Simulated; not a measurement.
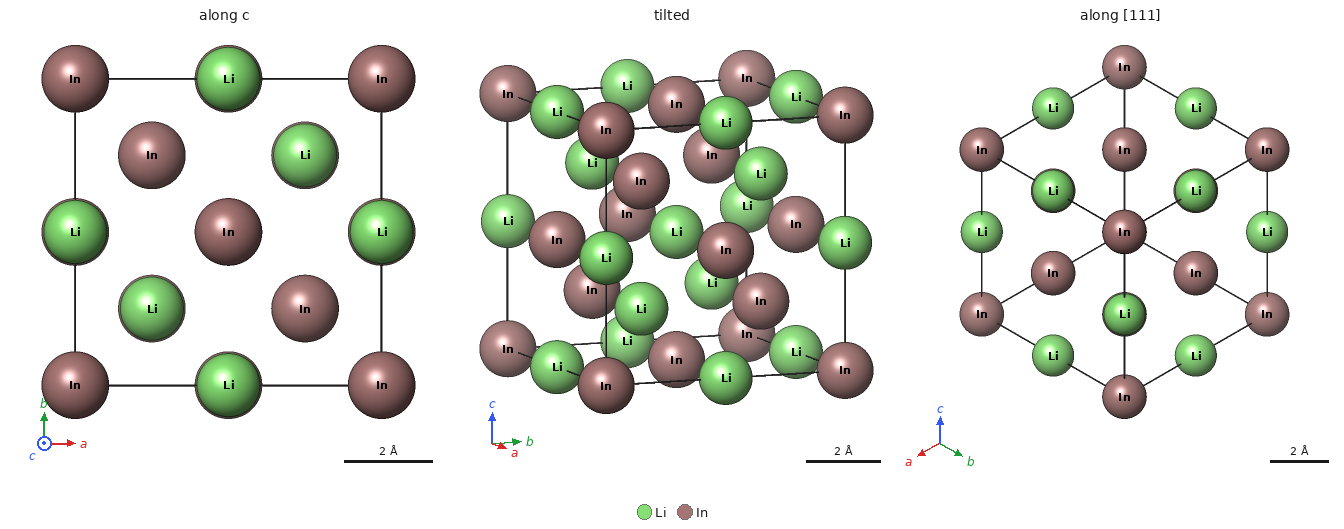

The crystal in a spheres-only representation, seen along the c axis, slightly off an axis and along [111]. The edges of the conventional unit cell are marked.

Describe the crystal.

- The structure is one of LiIn.
- It belongs to space group Fd-3m (No. 227) and has a face-centred cubic lattice.
- It has 16 atoms to the cell (8 Li, 8 In).
- Li is coordinated by four Li and four In in a cubic arrangement (about 3.0 Å to Li, 3.0 Å to In). Each In atom has four Li and four In in a cubic arrangement (about 3.0 Å to Li, 3.0 Å to In) around it.

Starting structure: a structure as deposited in the Crystallography Open Database. The cell was then strained or its atoms displaced on purpose. The program was used for an electronic-structure calculation on it.

Time and hardware: the PBEsol single point behind this (4 atoms in its input) needed 10 s of wall time on one thread (processor not recorded). The program was a development build.
